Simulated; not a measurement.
System: antifluorite-type Be2C, space group Fm-3m (No. 225), 3 atoms in the primitive cell, in a cell relaxed beforehand; cubic a = 4.268 Å. Here all lengths are changed by ±0.5 %, and the atoms are carried along without relaxing. LDA, all-electron LAPW, no spin polarisation, no spin-orbit coupling, 10×10×10 k mesh, fixed occupations.

Unstrained, the conduction levels that are followed lie 1.20 eV (X) above the valence top at Γ.

**How will the band edges respond?**

For each 1 % of strain: −15 meV at X. Over dlnV = 3 % that gives deformation potentials of −0.5 eV at X, against the valence top.

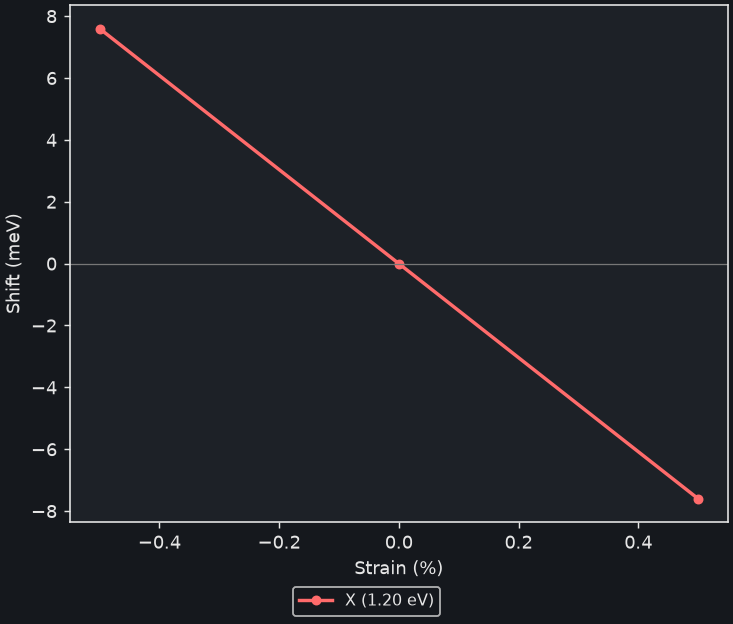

Shifts of the lowest conduction level at the points named, against the centre of the valence top at Γ (unstrained energies in the legend). The lowest empty level at Γ is degenerate or close to the next one, and isn't followed.

LDA, GGA and most meta-GGA functionals understate gaps.

Timing: 3 timed runs behind this (inputs of 3 atoms) took 2 to 2.1 s of wall time each, on 2 threads of Intel Xeon Platinum 8488C (Sapphire Rapids). The hosts were shared, so the times are rough. The program was a development build.
